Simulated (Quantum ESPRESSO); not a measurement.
## CaMn2P2: relaxation of cell and atoms (part 1 of 2)

- system: CaMn2P2 (5 atoms in the cell)
- method: Kohn-Sham DFT of a periodic cell, PBE with D3(BJ), PseudoDojo 0.4.1 SR PBE standard, spin-polarised (Quantum ESPRESSO 7.5)

The structure derives from a Materials Project entry.

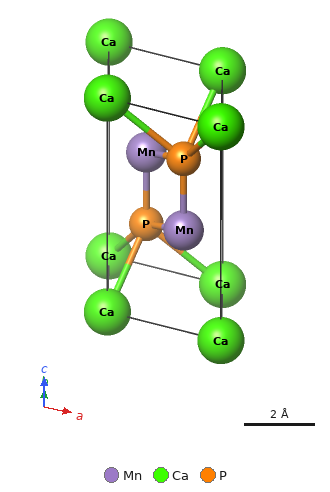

*The input geometry (ball-and-stick view of the cell of the calculation, seen at an oblique angle).*

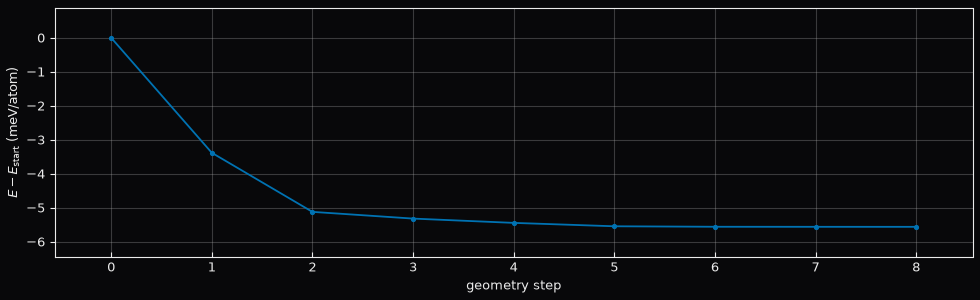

*Progress of the relaxation, step by step (steps are counted from 0).*

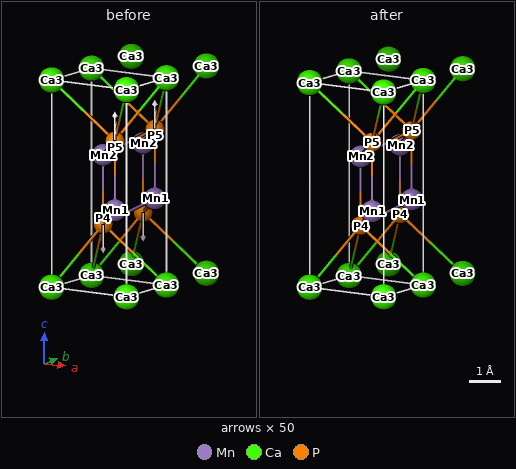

*Before (left) and after (right) the relaxation, at one scale (ball-and-stick view of the cell of the calculation, repeated 1 × 2 × 1, seen slightly off an axis). The white arrows give the displacements (without the part carried along by the change of the cell), magnified 50 times.*

The energy falls by 5.6 meV per atom in 8 geometry steps. Largest force component: 0.056 eV/Å at the start, 0.002 eV/Å at the end. The largest moves relative to the cell, 0.020 Å, are those of P4 and P5. By element the largest moves are P 0.020 Å, Mn 0.001 Å. Ca stays in place. Cell: a = b 3.795 → 3.753 Å (−1.1 %), c 6.782 → 6.697 Å (−1.3 %). Volume −3.4 %. Among the contacts that change: Ca3–P4 2.908 → 2.861 Å, Mn1–P4 2.296 → 2.277 Å, Mn1–P5 2.270 → 2.261 Å. The space group stays P-3m1 (No. 164). (Atoms are counted from 1 in the order of the input.)

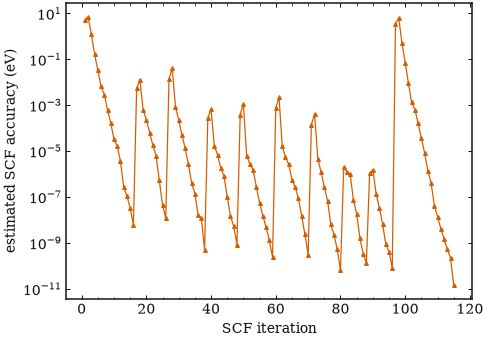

*Convergence of the self-consistent field: estimated SCF accuracy against the iteration.*

The field takes 115 iterations in all.

The input and output of the run follow.

**Input file**
```
&CONTROL
  calculation = 'vc-relax'
  prefix = 'pwscf'
  outdir = './tmp'
  pseudo_dir = './pseudo'
  tprnfor = .true.
  tstress = .true.
  disk_io = 'low'
  nstep = 40
  forc_conv_thr = 0.0004
  etot_conv_thr = 1d-05
/
&SYSTEM
  ibrav = 0
  nat = 5
  ntyp = 3
  ecutwfc = 96
  nbnd = 37
  occupations = 'smearing'
  smearing = 'fd'
  degauss = 0.00367493
  nspin = 2
  starting_magnetization(1) = 0.2667
  starting_magnetization(2) = 0
  starting_magnetization(3) = 0
  vdw_corr = 'grimme-d3'
  dftd3_version = 4
/
&ELECTRONS
  conv_thr = 1d-09
  electron_maxstep = 120
  mixing_beta = 0.3
/
&IONS
  ion_dynamics = 'bfgs'
/
&CELL
  cell_dynamics = 'bfgs'
  press = 0
  press_conv_thr = 0.3
/
ATOMIC_SPECIES
Mn    54.9380 Mn.upf
Ca    40.0780 Ca.upf
P     30.9738 P.upf
CELL_PARAMETERS angstrom
   3.7945547274    0.0000000000    0.0000000000
  -1.8972773637    3.2861807900    0.0000000000
   0.0000000000    0.0000000000    6.7817440000
ATOMIC_POSITIONS angstrom
Mn     1.8972773639    1.0953935966    2.5997815624
Mn    -0.0000000002    2.1907871934    4.1819624376
Ca     0.0000000000    0.0000000000    0.0000000000
P     -0.0000000002    2.1907871934    1.9124178993
P      1.8972773639    1.0953935966    4.8693261007
K_POINTS automatic
7 7 3 0 0 0
```

Launch command:
```bash
OMP_NUM_THREADS=1 mpirun -n 2 pw.x -nk 2 -in pw.in > pw.out
```

**Output**
```
This program is part of the open-source Quantum ESPRESSO suite
     for quantum simulation of materials; please cite
         "P. Giannozzi et al., J. Phys.:Condens. Matter 21 395502 (2009);
         "P. Giannozzi et al., J. Phys.:Condens. Matter 29 465901 (2017);
         "P. Giannozzi et al., J. Chem. Phys. 152 154105 (2020);
          URL
     in publications or presentations arising from this work. More details at

     Message from routine setup:
     using ibrav=0 with symmetry is DISCOURAGED, use correct ibrav instead

     K-points division:     npool     =       2
     Subspace diagonalization in iterative solution of the eigenvalue problem:
     a serial algorithm will be used

     G-vector sticks info
     --------------------
     sticks:   dense  smooth     PW     G-vecs:    dense   smooth      PW
     Sum        1369    1369    379                72463    72463   10705

     Using Slab Decomposition

     bravais-lattice index     =            0
     lattice parameter (alat)  =       7.1707  a.u.
     unit-cell volume          =     570.6769 (a.u.)^3
     number of atoms/cell      =            5
     number of atomic types    =            3
     number of electrons       =        50.00
     number of Kohn-Sham states=           37
     kinetic-energy cutoff     =      96.0000  Ry
     charge density cutoff     =     384.0000  Ry
     scf convergence threshold =      1.0E-09
     mixing beta               =       0.3000
     number of iterations used =            8  plain     mixing
     energy convergence thresh.=      1.0E-05
     force convergence thresh. =      4.0E-04
     press convergence thresh. =      3.0E-01
     Exchange-correlation= PBE
                           (   1   4   3   4   0   0   0)
     nstep                     =           40

     celldm(1)=   7.170669  celldm(2)=   0.000000  celldm(3)=   0.000000
     celldm(4)=   0.000000  celldm(5)=   0.000000  celldm(6)=   0.000000

     crystal axes: (cart. coord. in units of alat)
               a(1) = (   1.000000   0.000000   0.000000 )
               a(2) = (  -0.500000   0.866025   0.000000 )
               a(3) = (   0.000000   0.000000   1.787231 )

     reciprocal axes: (cart. coord. in units 2 pi/alat)
               b(1) = (  1.000000  0.577350 -0.000000 )
               b(2) = (  0.000000  1.154701  0.000000 )
               b(3) = (  0.000000 -0.000000  0.559525 )

     PseudoPot. # 1 for Mn read from file:
     Mn.upf
     Pseudo is Norm-conserving + core correction, Zval = 15.0
     Generated using ONCVPSP code by D. R. Hamann
     Using radial grid of 1464 points,  6 beta functions with:
                l(1) =   0
                l(2) =   0
                l(3) =   1
                l(4) =   1
                l(5) =   2
                l(6) =   2

     PseudoPot. # 2 for Ca read from file:
     Ca.upf
     Pseudo is Norm-conserving + core correction, Zval = 10.0
     Generated using ONCVPSP code by D. R. Hamann
     Using radial grid of 1766 points,  6 beta functions with:
                l(1) =   0
                l(2) =   0
                l(3) =   1
                l(4) =   1
                l(5) =   2
                l(6) =   2

     PseudoPot. # 3 for P  read from file:
     P.upf
     Pseudo is Norm-conserving + core correction, Zval =  5.0
     Generated using ONCVPSP code by D. R. Hamann
     Using radial grid of 1298 points,  6 beta functions with:
                l(1) =   0
                l(2) =   0
                l(3) =   1
                l(4) =   1
                l(5) =   2
                l(6) =   2

     atomic species   valence    mass     pseudopotential
     Mn               15.00    54.93800     Mn( 1.00)
     Ca               10.00    40.07800     Ca( 1.00)
     P                 5.00    30.97380     P ( 1.00)

     Starting magnetic structure
     atomic species   magnetization
     Mn              0.267
     Ca              0.000
     P               0.000

     12 Sym. Ops., with inversion, found

   Cartesian axes

     site n.     atom                  positions (alat units)
         1        Mn     tau(   1) = (   0.5000000   0.2886751   0.6851348  )
         2        Mn     tau(   2) = (  -0.0000000   0.5773503   1.1020957  )
         3        Ca     tau(   3) = (   0.0000000   0.0000000   0.0000000  )
         4        P      tau(   4) = (  -0.0000000   0.5773503   0.5039901  )
         5        P      tau(   5) = (   0.5000000   0.2886751   1.2832404  )

     --------------------------------------------
     DFT-D3 Dispersion Correction (3-body terms):
     --------------------------------------------
       Reference C6 values for interpolation:

         atom   Coordination number   C6
         P          0.000           383.38
         P          0.995           361.25
         P          2.010           351.11
         P          2.986           303.38
         Ca         0.000          4705.37
         Ca         0.983          3050.38
         Ca         1.935           686.67
         Mn         0.000          1605.50
         Mn         1.641           479.11
         Mn         9.885           227.69

       Values used:

         atom   Coordination number  R0_AB[au]  C6      C8
         Mn         8.097            3.351    227.69  23017.67
         Mn         8.097            3.351    227.69  23017.67
         Ca        14.416            3.877    686.67 103151.01
         P          7.249            3.309    303.38  16807.02
         P          7.249            3.309    303.38  16807.02

         Molecular C6 ( Ry / a.u.^6 ) =      8225.66

     number of k points=    20  Fermi-Dirac smearing, width (Ry)=  0.0037
                       cart. coord. in units 2pi/alat
        k(    1) = (   0.0000000   0.0000000   0.0000000), wk =   0.0068027
        k(    2) = (   0.0000000   0.0000000   0.1865083), wk =   0.0136054
        k(    3) = (   0.0000000   0.1649572   0.0000000), wk =   0.0408163
        k(    4) = (   0.0000000   0.1649572   0.1865083), wk =   0.0408163
        k(    5) = (   0.0000000   0.3299144   0.0000000), wk =   0.0408163
        k(    6) = (   0.0000000   0.3299144   0.1865083), wk =   0.0408163
        k(    7) = (   0.0000000   0.4948717   0.0000000), wk =   0.0408163
        k(    8) = (   0.0000000   0.4948717   0.1865083), wk =   0.0408163
        k(    9) = (   0.1428571   0.2474358   0.0000000), wk =   0.0408163
        k(   10) = (   0.1428571   0.2474358   0.1865083), wk =   0.0816327
        k(   11) = (   0.1428571   0.4123930   0.0000000), wk =   0.0816327
        k(   12) = (   0.1428571   0.4123930   0.1865083), wk =   0.0816327
        k(   13) = (   0.1428571   0.5773503   0.0000000), wk =   0.0408163
        k(   14) = (   0.1428571   0.5773503   0.1865083), wk =   0.0816327
        k(   15) = (   0.2857143   0.4948717   0.0000000), wk =   0.0408163
        k(   16) = (   0.2857143   0.4948717   0.1865083), wk =   0.0816327
        k(   17) = (   0.0000000   0.1649572  -0.1865083), wk =   0.0408163
        k(   18) = (   0.0000000   0.3299144  -0.1865083), wk =   0.0408163
        k(   19) = (   0.0000000   0.4948717  -0.1865083), wk =   0.0408163
        k(   20) = (  -0.1428571   0.4123930  -0.1865083), wk =   0.0816327

     Dense  grid:    72463 G-vectors     FFT dimensions: (  45,  45,  80)

     Generating pointlists ...
     new r_m :   0.2467 (alat units)  1.7691 (a.u.) for type    1
     new r_m :   0.3161 (alat units)  2.2669 (a.u.) for type    2
     new r_m :   0.2467 (alat units)  1.7691 (a.u.) for type    3

     Initial potential from superposition of free atoms

     starting charge      49.9937, renormalised to      50.0000
     Starting wfcs are   33 randomized atomic wfcs +    4 random wfcs

     Self-consistent Calculation

     iteration #  1     ecut=    96.00 Ry     beta= 0.30
     Davidson diagonalization with overlap
     ethr =  1.00E-02,  avg # of iterations =  8.0

     Threshold (ethr) on eigenvalues was too large:
     Diagonalizing with lowered threshold

     Davidson diagonalization with overlap
     ethr =  7.52E-04,  avg # of iterations =  2.4

     total energy              =    -541.07269906 Ry
     estimated scf accuracy    <       0.36998626 Ry

     total magnetization       =     5.31 Bohr mag/cell
     absolute magnetization    =     5.83 Bohr mag/cell

     iteration #  2     ecut=    96.00 Ry     beta= 0.30
     Davidson diagonalization with overlap
     ethr =  7.40E-04,  avg # of iterations =  5.5

     total energy              =    -541.08670966 Ry
     estimated scf accuracy    <       0.51413080 Ry

     total magnetization       =     5.20 Bohr mag/cell
     absolute magnetization    =     5.77 Bohr mag/cell

     iteration #  3     ecut=    96.00 Ry     beta= 0.30
     Davidson diagonalization with overlap
     ethr =  7.40E-04,  avg # of iterations =  1.3

     total energy              =    -541.16129062 Ry
     estimated scf accuracy    <       0.08987835 Ry

     total magnetization       =     4.99 Bohr mag/cell
     absolute magnetization    =     5.62 Bohr mag/cell

     iteration #  4     ecut=    96.00 Ry     beta= 0.30
     Davidson diagonalization with overlap
     ethr =  1.80E-04,  avg # of iterations =  2.4

     total energy              =    -541.17408155 Ry
     estimated scf accuracy    <       0.01218035 Ry

     total magnetization       =     4.63 Bohr mag/cell
     absolute magnetization    =     5.34 Bohr mag/cell

     iteration #  5     ecut=    96.00 Ry     beta= 0.30
     Davidson diagonalization with overlap
     ethr =  2.44E-05,  avg # of iterations =  3.8

     total energy              =    -541.17664693 Ry
     estimated scf accuracy    <       0.00244651 Ry

     total magnetization       =     4.43 Bohr mag/cell
     absolute magnetization    =     5.12 Bohr mag/cell

     iteration #  6     ecut=    96.00 Ry     beta= 0.30
     Davidson diagonalization with overlap
     ethr =  4.89E-06,  avg # of iterations =  4.2

     total energy              =    -541.17752772 Ry
     estimated scf accuracy    <       0.00048724 Ry

     total magnetization       =     4.31 Bohr mag/cell
     absolute magnetization    =     4.96 Bohr mag/cell

     iteration #  7     ecut=    96.00 Ry     beta= 0.30
     Davidson diagonalization with overlap
     ethr =  9.74E-07,  avg # of iterations =  1.8

     total energy              =    -541.17771166 Ry
     estimated scf accuracy    <       0.00021134 Ry

     total magnetization       =     4.27 Bohr mag/cell
     absolute magnetization    =     4.91 Bohr mag/cell

     iteration #  8     ecut=    96.00 Ry     beta= 0.30
     Davidson diagonalization with overlap
     ethr =  4.23E-07,  avg # of iterations =  2.6

     total energy              =    -541.17791567 Ry
     estimated scf accuracy    <       0.00004466 Ry

     total magnetization       =     4.19 Bohr mag/cell
     absolute magnetization    =     4.80 Bohr mag/cell

     iteration #  9     ecut=    96.00 Ry     beta= 0.30
     Davidson diagonalization with overlap
     ethr =  8.93E-08,  avg # of iterations =  2.5

     total energy              =    -541.17794873 Ry
     estimated scf accuracy    <       0.00001250 Ry

     total magnetization       =     4.16 Bohr mag/cell
     absolute magnetization    =     4.76 Bohr mag/cell

     iteration # 10     ecut=    96.00 Ry     beta= 0.30
     Davidson diagonalization with overlap
     ethr =  2.50E-08,  avg # of iterations =  3.1

     total energy              =    -541.17795790 Ry
     estimated scf accuracy    <       0.00000232 Ry

     total magnetization       =     4.14 Bohr mag/cell
     absolute magnetization    =     4.73 Bohr mag/cell

[... 95 further cycles ...]
     iteration # 10     ecut=    96.00 Ry     beta= 0.30
     Davidson diagonalization with overlap
     ethr =  5.26E-09,  avg # of iterations =  2.6

     total energy              =    -541.17999387 Ry
     estimated scf accuracy    <       0.00000061 Ry

     total magnetization       =     3.91 Bohr mag/cell
     absolute magnetization    =     4.47 Bohr mag/cell

     iteration # 11     ecut=    96.00 Ry     beta= 0.30
     Davidson diagonalization with overlap
     ethr =  1.23E-09,  avg # of iterations =  2.3

     total energy              =    -541.17999414 Ry
     estimated scf accuracy    <       0.00000010 Ry

     total magnetization       =     3.91 Bohr mag/cell
     absolute magnetization    =     4.47 Bohr mag/cell

     iteration # 12     ecut=    96.00 Ry     beta= 0.30
     Davidson diagonalization with overlap
     ethr =  1.91E-10,  avg # of iterations =  2.0

     total energy              =    -541.17999418 Ry
     estimated scf accuracy    <       0.00000003 Ry

     total magnetization       =     3.91 Bohr mag/cell
     absolute magnetization    =     4.47 Bohr mag/cell

     iteration # 13     ecut=    96.00 Ry     beta= 0.30
     Davidson diagonalization with overlap
     ethr =  6.72E-11,  avg # of iterations =  2.8

     total energy              =    -541.17999421 Ry
     estimated scf accuracy    <          3.1E-09 Ry

     total magnetization       =     3.91 Bohr mag/cell
     absolute magnetization    =     4.47 Bohr mag/cell

     iteration # 14     ecut=    96.00 Ry     beta= 0.30
     Davidson diagonalization with overlap
     ethr =  6.20E-12,  avg # of iterations =  3.0

     total energy              =    -541.17999421 Ry
     estimated scf accuracy    <          1.0E-09 Ry

     total magnetization       =     3.91 Bohr mag/cell
     absolute magnetization    =     4.47 Bohr mag/cell

     iteration # 15     ecut=    96.00 Ry     beta= 0.30
     Davidson diagonalization with overlap
     ethr =  2.03E-12,  avg # of iterations =  2.6

     total energy              =    -541.17999421 Ry
     estimated scf accuracy    <          3.0E-10 Ry

     total magnetization       =     3.91 Bohr mag/cell
     absolute magnetization    =     4.47 Bohr mag/cell

     iteration # 16     ecut=    96.00 Ry     beta= 0.30
     Davidson diagonalization with overlap
     ethr =  5.98E-13,  avg # of iterations =  2.5

     total energy              =    -541.17999421 Ry
     estimated scf accuracy    <          1.1E-10 Ry

     total magnetization       =     3.91 Bohr mag/cell
     absolute magnetization    =     4.47 Bohr mag/cell

     iteration # 17     ecut=    96.00 Ry     beta= 0.30
     Davidson diagonalization with overlap
     ethr =  2.25E-13,  avg # of iterations =  2.3

     total energy              =    -541.17999421 Ry
     estimated scf accuracy    <          4.0E-11 Ry

     total magnetization       =     3.91 Bohr mag/cell
     absolute magnetization    =     4.47 Bohr mag/cell

     iteration # 18     ecut=    96.00 Ry     beta= 0.30
     Davidson diagonalization with overlap
     ethr =  1.00E-13,  avg # of iterations =  2.0

     total energy              =    -541.17999421 Ry
     estimated scf accuracy    <          1.6E-11 Ry

     total magnetization       =     3.91 Bohr mag/cell
     absolute magnetization    =     4.47 Bohr mag/cell

     iteration # 19     ecut=    96.00 Ry     beta= 0.30
     Davidson diagonalization with overlap
     ethr =  1.00E-13,  avg # of iterations =  1.8

     Magnetic moment per site  (integrated on atomic sphere of radius R)
     atom   1 (R=0.247)  charge= 12.8708  magn=  1.8996
     atom   2 (R=0.247)  charge= 12.8708  magn=  1.8996
     atom   3 (R=0.312)  charge=  8.3525  magn= -0.0026
     atom   4 (R=0.247)  charge=  2.7172  magn= -0.0840
     atom   5 (R=0.247)  charge=  2.7172  magn= -0.0840

     End of self-consistent calculation

 ------ SPIN UP ------------

          k = 0.0000 0.0000 0.0000 (  8715 PWs)   bands (ev):
```

Run time: the PBE+D3(BJ) cell relaxation behind this (5 atoms in its input) took 11 min of wall time on 2 MPI ranks of AMD EPYC 9R14 (Zen 4). The host was shared with other jobs.
